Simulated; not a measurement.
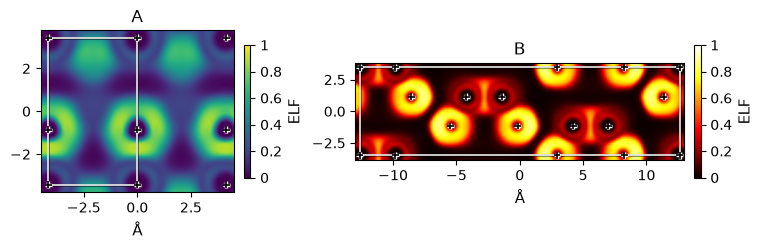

The electron localisation function of 2 systems, each on a plane through atoms (crosses mark nuclei in the plane).

Computed with DFT, r2SCAN, plane waves, PAW.

System 1: InP, the (010) plane of the standardised cell. Space group Cmc2₁; a structure from a database of computed crystals, not necessarily the ambient phase; started from the database structure prototype, which need not be the ambient phase; changed on purpose from its base cell (uniaxial x strain -0.3%).

System 2: InSe, the (110) plane of the conventional cell. Space group R3m; started from the measured structure prototype, which need not be the ambient phase.

```yaml
crystal:
  lattice:
    - [4.02112, 0.00000, 0.00000]
    - [-2.01056, 3.48239, 0.00000]
    - [0.00000, 0.00000, 25.23200]
  atoms:
    - { symbol: In, position: [0.00000, 0.00000, 0.00048] }
    - { symbol: In, position: [0.66667, 0.33333, 0.33381] }
    - { symbol: In, position: [0.33333, 0.66667, 0.66714] }
    - { symbol: In, position: [0.00000, 0.00000, 0.11087] }
    - { symbol: In, position: [0.66667, 0.33333, 0.44420] }
    - { symbol: In, position: [0.33333, 0.66667, 0.77754] }
    - { symbol: Se, position: [0.33333, 0.66667, 0.28362] }
    - { symbol: Se, position: [0.00000, 0.00000, 0.61696] }
    - { symbol: Se, position: [0.66667, 0.33333, 0.95029] }
    - { symbol: Se, position: [0.66667, 0.33333, 0.16103] }
    - { symbol: Se, position: [0.33333, 0.66667, 0.49436] }
    - { symbol: Se, position: [0.00000, 0.00000, 0.82769] }
```

Match each panel to its system.

Panel A is system 1, InP: the plane holds In and P. In–P (2.56 Å): the ELF peaks at about 0.90 in the valence shell of P, 0.8 Å from its nucleus, and is about 0.55 at the midpoint. Panel B is system 2, InSe: the plane holds In and Se. In–Se (2.64 Å): the ELF is about 0.55 at the midpoint.

Run times: of two timed runs behind this (r2SCAN single point; inputs of 4 atoms), the shorter took 6.3 s of wall time and the longer 7 s, on 4 threads of AMD EPYC 9R45 (Zen 5). Launch command: `dft run input.yaml --threads 4 --pin off --max-ram 4608MiB --backend cpu --events-out ev --progress --plain --runs-dir out`. The hosts were shared, so the times are rough. The program was a development build.
